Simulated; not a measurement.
Single-point calculation of Fe2N

- system: Fe2N (12 atoms in the cell)
- method: DFT PBE, scalar-relativistic, plane waves, PAW, spin-polarised

The structure derives from a Materials Project entry. It belongs to a series of runs on one base structure; here: structure listed in a database for this formula (Pbcn, No. 60). Figures and captions count atoms from 1; the log counts them from 0 in places.

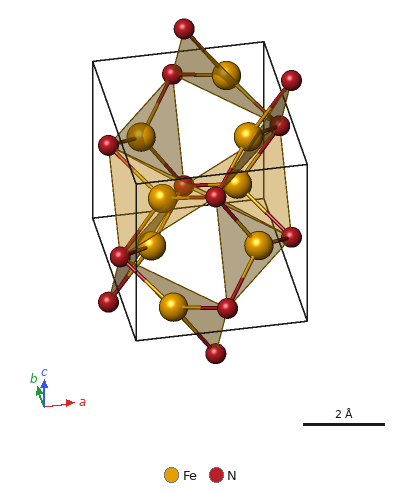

*The input geometry (polyhedral view of the cell of the calculation, seen at an oblique angle; polyhedra are completed across the faces of the cell).*

Input:
```yaml
crystal:
  lattice:
    - [4.347445, 0.0, 0.0]
    - [0.0, 5.4684, 0.0]
    - [0.0, 0.0, 4.746325]
  atoms:
    - { symbol: Fe, position: [0.250818, 0.126566, 0.084657], spin: 4.0 }
    - { symbol: Fe, position: [0.750818, 0.373434, 0.915343], spin: 4.0 }
    - { symbol: Fe, position: [0.249182, 0.373434, 0.584657], spin: 4.0 }
    - { symbol: Fe, position: [0.749182, 0.126566, 0.415343], spin: 4.0 }
    - { symbol: Fe, position: [0.250818, 0.873434, 0.584657], spin: 4.0 }
    - { symbol: Fe, position: [0.750818, 0.626566, 0.415343], spin: 4.0 }
    - { symbol: Fe, position: [0.249182, 0.626566, 0.084657], spin: 4.0 }
    - { symbol: Fe, position: [0.749182, 0.873434, 0.915343], spin: 4.0 }
    - { symbol: "N", position: [0.5, 0.134934, 0.75] }
    - { symbol: "N", position: [0.0, 0.365066, 0.25] }
    - { symbol: "N", position: [0.5, 0.865066, 0.25] }
    - { symbol: "N", position: [0.0, 0.634934, 0.75] }
basis:
  ecutwfc: 420
kpoints:
  mp_grid: { grid: [4, 4, 4] }
hamiltonian:
  xc: pbe
scf:
  occupations: { method: gaussian, width: 0.1 }
  lower_state_search: "off"
output:
  forces: true
  stress: true
  eigenvalues: true
  populations: true
magnetization:
  spin_polarized: true
```

Machine: 1 thread of Arm Neoverse V2, 112 GiB of memory available, shared host.

Launched with:
```bash
dft run input.yaml --threads 1 --pin off --max-ram 2560MiB --backend cpu --events-out ev --progress --plain --runs-dir out
```

Log:
```
Engine: dft, aarch64-unknown-linux-gnu
Pseudopotentials: kind: paw
Pseudopotential: Fe, paw, valence charge 16, recommended cutoff 420 eV (normal), Fe.paw
Pseudopotential: N, paw, valence charge 5, recommended cutoff 420 eV (normal), N.paw
Functional definition: PBE
  parameter kappa = 0.804
  parameter beta = 0.06672455060314922
  exchange = pbe_x(kappa = kappa, mu = beta*pi^2/3)
  correlation = pbe_c(beta = beta)
Crystal: 12 atoms, lattice volume = 112.837 Å³
Basis set: ecut = 420 eV, 2211 PW (Γ), exchange–correlation on 60×80×64 points (8 copies of the dense FFT grid, shifted against one another)
Bands: 108, of which v1, the nominal top of the filled ones, is band 74 counted from 1 (73 counted from 0)
Symmetry: 8 space group operations
Space group: Pbcn (ITA 60), of the structure as read, at distance tolerance 4.8e-5 Å
Magnetic group: BNS 60.417 (UNI 515), of the structure as read, at distance tolerance 4.8e-5 Å
k-points: 27 of 64
Non-local potential: Fe, projectors of the file, l = 0: 3, l = 1: 2, l = 2: 3, l = 3: 1
Non-local potential: N, projectors of the file, l = 0: 2, l = 1: 2, l = 2: 1
PAW form: soft (Blöchl's): semilocal exchange-correlation on the pseudo side does not see the compensation charge
PAW one-centre angular grid: Fe, 590 points (default); XC on 64 Gauss nodes
PAW one-centre angular grid: N, 110 points (default); XC on 64 Gauss nodes
Initial density: superposition of atomic densities (chi_scale 0.1, normalization cell, long waves kept (reshape's long-wave potential 0.00 eV rms))
Starting moments: Σ|m| = 32 μB on 8 of 12 sites
Initial wavefunctions: pseudopotential atomic-orbital guess
Functional: x = pbe(κ = 0.804, μ = 0.2195149727645171), c = pbe(β = 0.06672455060314922)
iter 1 solved again at ethr=6.64e-4 eV; its pass at ethr=3.10e-3 eV (dr2=9.83e-1 eV) is discarded
SCF iter   1: F=—  HF=-37375.961879 eV  |F-HF|=—  |Δ(HF+E_count)|=         —  Δρ=9.97e-2 (↑8.91e-2 ↓9.97e-2)  dr2=9.81e-1  dr2_m=8.74e0  M=21.394 μB ∫|m|=22.022 μB  β_m=0.30  ethr=6.64e-4  ⟨swp⟩=1.9  Hψ=25907  notcnv=0
Mixer restart at iter 1: flushing history
preconditioner: auto → Kerker (q_TF=auto, 2.854 Å⁻¹)  [metal: Δε(μ)=0.008 eV  Ē_g=11.404 eV  σ=0.100 eV  W_gap=0.05  n_scr=38 (ndim 8)  ℏωp=32.0 eV  f_vac=0.000  D(μ)=10.54/eV (n_scr^D=136)]
spin=Collinear: Kerker preconditioning applied to the charge; magnetization (m = ρ↑ − ρ↓) channel mixes plain (no charge-response kernel on spin).
spin-set hold released at iteration 1 (the charge has settled, or the pull on large starting moments outlasts its swing): the magnetisation degrees of freedom join the quasi-Newton model from the next iteration; the mixer history was flushed
SCF iter   2: F=—  HF=-37376.945910 eV  |F-HF|=—  |Δ(HF+E_count)|=   9.84e-1  Δρ=8.23e-2 (↑8.23e-2 ↓7.85e-2)  dr2=4.40e-1  dr2_m=6.40e0  M=20.262 μB ∫|m|=21.038 μB  β_m=0.50  ethr=6.63e-4  ⟨swp⟩=2.5  Hψ=9040  notcnv=0
SCF iter   3: F=—  HF=-37379.804789 eV  |F-HF|=—  |Δ(HF+E_count)|=    2.86e0  Δρ=7.34e-2 (↑3.48e-2 ↓7.34e-2)  dr2=2.13e0  dr2_m=2.79e0  M=14.979 μB ∫|m|=16.567 μB  β_m=0.62  ethr=2.97e-4  ⟨swp⟩=3.1  Hψ=12270  notcnv=0  defer=423
SCF iter   4: F=—  HF=-37380.225389 eV  |F-HF|=—  |Δ(HF+E_count)|=   4.21e-1  Δρ=1.63e-2 (↑1.60e-2 ↓1.63e-2)  dr2=3.99e-1  dr2_m=9.26e-2  M=12.113 μB ∫|m|=13.503 μB  β_m=0.63  ethr=2.97e-4  ⟨swp⟩=3.1  Hψ=12501  notcnv=0  defer=857
SCF iter   5: F=—  HF=-37380.239158 eV  |F-HF|=—  |Δ(HF+E_count)|=   1.38e-2  Δρ=6.86e-3 (↑4.80e-3 ↓6.86e-3)  dr2=1.89e-2  dr2_m=2.16e-2  M=12.068 μB ∫|m|=13.317 μB  β_m=0.79  ethr=2.69e-4  ⟨swp⟩=2.0  Hψ=7478  notcnv=0  defer=874
SCF iter   6: F=—  HF=-37380.272241 eV  |F-HF|=—  |Δ(HF+E_count)|=   3.31e-2  Δρ=3.30e-3 (↑2.50e-3 ↓3.30e-3)  dr2=3.71e-3  dr2_m=7.68e-3  M=12.172 μB ∫|m|=13.298 μB  β_m=0.87  ethr=1.28e-5  ⟨swp⟩=2.3  Hψ=7978  notcnv=0  defer=874
SCF iter   7: F=—  HF=-37380.275509 eV  |F-HF|=—  |Δ(HF+E_count)|=   3.27e-3  Δρ=5.61e-4 (↑3.34e-4 ↓5.61e-4)  dr2=1.82e-4  dr2_m=1.02e-4  M=12.062 μB ∫|m|=13.124 μB  β_m=0.93  ethr=2.51e-6  ⟨swp⟩=2.2  Hψ=7755  notcnv=0  defer=874
SCF iter   8: F=—  HF=-37380.275588 eV  |F-HF|=—  |Δ(HF+E_count)|=   7.95e-5  Δρ=2.92e-4 (↑1.18e-4 ↓2.92e-4)  dr2=5.59e-5  dr2_m=3.14e-5  M=12.071 μB ∫|m|=13.132 μB  β_m=0.95  ethr=1.23e-7  ⟨swp⟩=2.3  Hψ=7465  notcnv=0  defer=874
SCF iter   9: F=—  HF=-37380.275614 eV  |F-HF|=—  |Δ(HF+E_count)|=   2.59e-5  Δρ=9.12e-5 (↑5.92e-5 ↓9.12e-5)  dr2=2.96e-6  dr2_m=4.85e-6  M=12.080 μB ∫|m|=13.143 μB  β_m=0.98  ethr=3.78e-8  ⟨swp⟩=2.3  Hψ=7216  notcnv=0  defer=874
SCF iter  10: F=—  HF=-37380.275617 eV  |F-HF|=—  |Δ(HF+E_count)|=   2.96e-6  Δρ=3.84e-5 (↑1.75e-5 ↓3.84e-5)  dr2=1.59e-6  dr2_m=2.58e-7  M=12.078 μB ∫|m|=13.140 μB  β_m=0.99  ethr=2.00e-9  ⟨swp⟩=2.5  Hψ=8513  notcnv=0  defer=874
SCF iter  11: F=-37380.275617 eV  HF=-37380.275617 eV  |F-HF|=1.75e-8  |Δ(HF+E_count)|=   4.15e-8  Δρ=8.29e-6 (↑4.00e-6 ↓8.29e-6)  dr2=5.41e-8  dr2_m=2.27e-8  M=12.078 μB ∫|m|=13.140 μB  ethr=6.76e-11  ⟨swp⟩=8.4  Hψ=29042  notcnv=0
SCF 1 converged in 11 iterations: F = -37380.275617 eV  dr2 = 5.41e-8
  greatest PAW one-centre occupation: 1.002 electrons in one spin orbital (limit 2), on the Fe atom at site 4 (counted from 0), in its partial waves of l = 1
```

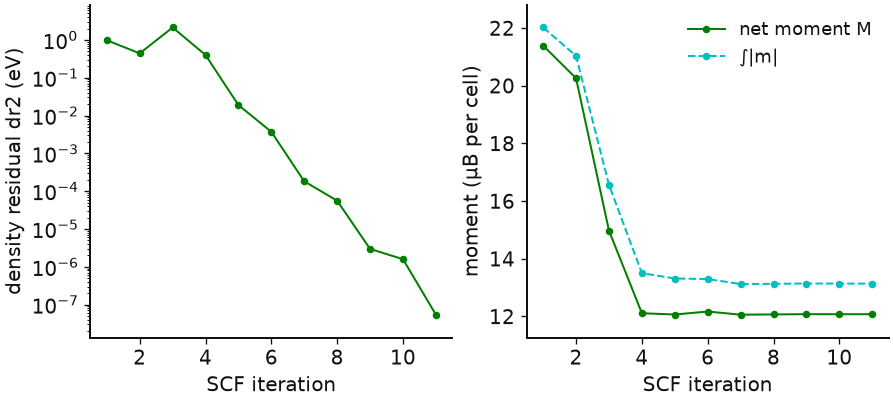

*Convergence of the self-consistent field: density residual dr2 and magnetic moment against the SCF iteration.*

The residual comes down, with one marked jump up, by a factor of about 5, at step 3. The net moment goes from 21.4 to 12.1 μB per cell.

```
SCF converged after 11 iterations
Magnetization: 12.0775 μB (80.0388 up, 67.9612 down)
Absolute magnetization: 13.1396 μB (∫|ρ↑−ρ↓|, with the PAW one-centre terms)
Spin contamination: 0.1484 ħ² per cell (⟨S²⟩ above its minimum at these occupations)
Per-site moments (μB) at R_I (Å): [(1.4375441758377479, 0.7723614262753699), (1.4375441758377465, 0.7723614262753699), (1.4375441758377474, 0.7723614262753699), (1.437544175837747, 0.7723614262753699), (1.4375441758377465, 0.7723614262753699), (1.437544175837748, 0.7723614262753697), (1.4375441758377467, 0.7723614262753697), (1.4375441758377474, 0.7723614262753699), (-0.059543626668593246, 0.7723614262753699), (-0.05954362666859307, 0.7723614262753699), (-0.05954362666859306, 0.7723614262753697), (-0.05954362666859307, 0.7723614262753699)]
Free energy (F): -37380.275617 eV
Harris-Foulkes:  -37380.275617 eV  (|F-HF|=1.75e-8)
Internal energy: -37380.223274 eV  (E = F + TS)
E sigma→0 (E₀):  -37380.249446 eV
Entropy (-TS):   -0.052343 eV (-4.362 meV/atom)
Fermi energy:    18.303326 eV
--- Per-component energies (eV) ---
  E_band       = -1661.123454
  E_kinetic    = 3338.052036
  E_local      = -17903.721448  (includes V_loc(G=0)·N_el)
  E_nonlocal   = 1930.848960
  E_hartree    = 7475.120878
  E_xc         = -1184.261337
  E_vxc        = -1521.868444  (∫ρ·V_xc dr)
  E_paw        = -11432.927384  (= ΣΔE_a)
  E_vpaw       = -2454.711271  (= ΣTr[D̂ρ^β])
  E_aug_tail   = 0.008454  (compensation charges beyond the density's cutoff)
  E_ewald      = -19603.343433
  E_smearing   = -0.052343  (= −TS)
  E_closure    = -0.000000  (closes the sum)
  Σ components = -37380.275617   (vs F -37380.275617, Δ=0.00e0)
--- Forces (eV/Å), atoms counted from 1 ---
  atom   1  Fe     0.03435844     0.03491006    -0.00110114
  atom   2  Fe     0.03435844    -0.03491006     0.00110114
  atom   3  Fe    -0.03435844    -0.03491006    -0.00110114
  atom   4  Fe    -0.03435844     0.03491006     0.00110114
  atom   5  Fe     0.03435844    -0.03491006    -0.00110114
  atom   6  Fe     0.03435844     0.03491006     0.00110114
  atom   7  Fe    -0.03435844     0.03491006    -0.00110114
  atom   8  Fe    -0.03435844    -0.03491006     0.00110114
  atom   9  N      0.00000000     0.01829513     0.00000000
  atom  10  N      0.00000000    -0.01829513     0.00000000
  atom  11  N      0.00000000    -0.01829513     0.00000000
  atom  12  N      0.00000000     0.01829513    -0.00000000
  max |Σ_I F_I| component: 2.78e-17 eV/Å
--- Stress (GPa, compression-positive) ---
       -2.182783       0.000000       0.000000
        0.000000      -1.728807       0.000000
        0.000000       0.000000      -1.741497
  P = ⅓ Tr σ = -1.8844 GPa (-18.844 kbar)
--- Band table (eV; the first three rows and the last of 54) ---
  k-point 0 ↑: bands = ["-69.9835", "-69.9547", "-69.9533", "-69.9527", "-69.9486", "-69.9426", "-69.9419", "-69.9417", "-36.3376", "-36.2545", "-36.2492", "-36.2263", "-36.2081", "-36.1925", "-36.1748", "-36.1562", "-36.0852", "-36.0841", "-36.0599", "-36.0540", "-36.0479", "-36.0194", "-36.0031", "-35.9622", "-35.9341", "-35.8828", "-35.8519", "-35.8474", "-35.8285", "-35.8133", "-35.8054", "-35.7996", "0.2304", "1.7261", "1.7455", "1.8307", "9.3999", "9.8975", "9.9985", "10.8267", "11.0172", "11.3848", "11.4223", "11.9072", "11.9276", "11.9942", "12.1415", "12.5011", "13.0403", "13.9317", "14.3248", "14.4287", "14.7331", "14.7992", "14.9324", "14.9669", "15.4976", "15.5329", "15.6410", "15.8059", "15.8484", "15.8535", "15.8953", "16.0929", "16.1233", "16.4024", "16.6790", "16.6802", "16.7786", "16.8299", "16.9937", "17.3262", "17.3510", "17.3854", "17.5972", "17.6311", "17.6741", "17.8239", "17.8427", "18.2773", "18.2926", "18.4297", "18.8918", "19.0979", "19.2153", "19.5705", "19.7570", "19.9278", "20.3993", "20.9389", "22.8663", "23.6374", "24.6085", "25.9740", "26.7025", "27.1609", "27.3250", "27.7530", "28.1267", "28.1626", "28.8381", "29.3725", "30.2850", "31.8087", "31.8160", "32.2313", "32.3123", "33.0573"]
  k-point 1 ↑: bands = ["-69.9797", "-69.9589", "-69.9544", "-69.9530", "-69.9472", "-69.9423", "-69.9419", "-69.9417", "-36.3302", "-36.2759", "-36.2411", "-36.2260", "-36.2002", "-36.1847", "-36.1816", "-36.1596", "-36.0833", "-36.0758", "-36.0677", "-36.0479", "-36.0343", "-36.0191", "-36.0157", "-35.9779", "-35.9243", "-35.8931", "-35.8518", "-35.8357", "-35.8329", "-35.8103", "-35.8070", "-35.8023", "0.4420", "1.5688", "1.7442", "1.7582", "9.6281", "9.8136", "10.0773", "10.1496", "11.0034", "11.3732", "11.7018", "11.8089", "11.9302", "11.9394", "12.3641", "12.6504", "13.3603", "14.0439", "14.0500", "14.2848", "14.4051", "14.6663", "15.0967", "15.2631", "15.3520", "15.4539", "15.5342", "15.5921", "15.8336", "15.9789", "16.0170", "16.2213", "16.4932", "16.6328", "16.7021", "16.7569", "16.7867", "16.8401", "17.0056", "17.0999", "17.2802", "17.3024", "17.3836", "17.5626", "17.6405", "17.7590", "18.0814", "18.1855", "18.3149", "18.4298", "19.0220", "19.1117", "19.2411", "19.2921", "19.7647", "20.1239", "20.3844", "21.2265", "22.2773", "22.5870", "25.4089", "26.2317", "26.8859", "27.0662", "27.7357", "28.1342", "28.1938", "28.3988", "28.7832", "29.5765", "30.4737", "30.6140", "31.8219", "31.8438", "32.1399", "32.5409"]
  k-point 2 ↑: bands = ["-69.9699", "-69.9699", "-69.9537", "-69.9537", "-69.9441", "-69.9441", "-69.9418", "-69.9418", "-36.3082", "-36.3082", "-36.2292", "-36.2292", "-36.1922", "-36.1922", "-36.1701", "-36.1701", "-36.0785", "-36.0785", "-36.0474", "-36.0474", "-36.0231", "-36.0231", "-36.0150", "-36.0150", "-35.9075", "-35.9075", "-35.8466", "-35.8466", "-35.8152", "-35.8152", "-35.8066", "-35.8066", "0.9808", "0.9808", "1.7667", "1.7667", "9.6930", "9.6930", "10.1709", "10.1709", "10.9337", "10.9337", "11.8071", "11.8071", "11.9166", "11.9166", "12.7843", "12.7843", "13.8243", "13.8243", "13.8665", "13.8665", "14.6223", "14.6223", "15.0430", "15.0430", "15.2517", "15.2517", "15.5406", "15.5406", "16.1845", "16.1845", "16.2657", "16.2657", "16.4759", "16.4759", "16.6439", "16.6439", "16.9411", "16.9411", "17.3399", "17.3399", "17.3632", "17.3632", "17.4257", "17.4257", "17.6900", "17.6900", "18.0198", "18.0198", "18.0977", "18.0977", "18.9933", "18.9933", "19.4665", "19.4665", "19.6855", "19.6855", "21.0590", "21.0590", "21.9666", "21.9666", "26.2025", "26.2025", "27.1062", "27.1062", "27.7356", "27.7356", "28.6568", "28.6568", "29.1104", "29.1104", "30.3969", "30.3969", "32.3128", "32.3128", "32.3349", "32.3349"]
  k-point 26 ↓: bands = ["-68.1301", "-68.1301", "-68.1301", "-68.1301", "-68.1288", "-68.1288", "-68.1288", "-68.1288", "-34.6637", "-34.6637", "-34.6637", "-34.6637", "-34.5712", "-34.5712", "-34.5712", "-34.5712", "-34.2671", "-34.2671", "-34.2671", "-34.2671", "-34.2467", "-34.2467", "-34.2467", "-34.2467", "-33.9381", "-33.9381", "-33.9381", "-33.9381", "-33.8734", "-33.8734", "-33.8734", "-33.8734", "1.3807", "1.3807", "1.3807", "1.3807", "10.1840", "10.1840", "10.1840", "10.1840", "11.6075", "11.6075", "11.6075", "11.6075", "12.2609", "12.2609", "12.2609", "12.2609", "15.4634", "15.4634", "15.4634", "15.4634", "15.8086", "15.8086", "15.8086", "15.8086", "16.9210", "16.9210", "16.9210", "16.9210", "17.3348", "17.3348", "17.3348", "17.3348", "17.5844", "17.5844", "17.5844", "17.5844", "18.6634", "18.6634", "18.6634", "18.6634", "18.9336", "18.9336", "18.9336", "18.9336", "19.0585", "19.0585", "19.0585", "19.0585", "20.3631", "20.3631", "20.3631", "20.3631", "20.9737", "20.9737", "20.9737", "20.9737", "23.3086", "23.3086", "23.3086", "23.3086", "25.0780", "25.0780", "25.0780", "25.0780", "28.7016", "28.7016", "28.7016", "28.7016", "30.6711", "30.6711", "30.6711", "30.6711", "32.3280", "32.3280", "32.3280", "32.3280"]
--- Löwdin populations: 12 sites ---
  site symbol       q [e]    m [muB]
     0     Fe     15.5183     1.5566
     1     Fe     15.5183     1.5566
     2     Fe     15.5183     1.5566
     3     Fe     15.5183     1.5566
     4     Fe     15.5183     1.5566
     5     Fe     15.5183     1.5566
     6     Fe     15.5183     1.5566
     7     Fe     15.5183     1.5566
     8      N      5.6251    -0.0473
     9      N      5.6251    -0.0473
    10      N      5.6251    -0.0473
    11      N      5.6251    -0.0473
  spilling = 0.009142 (of n_electrons = 148.000000)
```

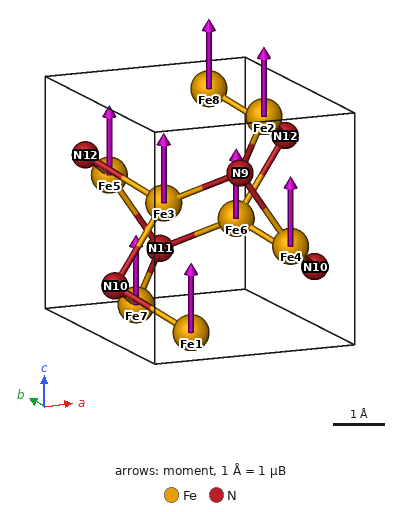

*Magnetic moments of the sites as pink arrows (ball-and-stick view of the cell of the calculation, seen slightly off an axis; atoms are numbered from 1 in the order of the input); small moments hardly show. The run is collinear, so the axis drawn is arbitrary.*

Site moments: all 8 Fe atoms (1.44 μB); all 4 N atoms (−0.06 μB). They are counted near the atoms and needn't add up to the moment of the cell.

Summary:

| quantity | value |
| --- | --- |
| outcome | converged |
| space group (tolerance 0.01 Å) | Pbcn (60) |
| electrons treated | 148 |
| free energy | −37380.2756 eV |
| Fermi energy | 18.303 eV |
| gap on the k-point mesh | none (metallic) |
| net moment of the cell | 12.08 μB |
| integrated absolute moment | 13.14 μB |
| pressure | −1.88 GPa |
| largest force (length of the vector) | 0.049 eV/Å |
| wall time | 75 s |
| peak memory | 0.71 GiB |
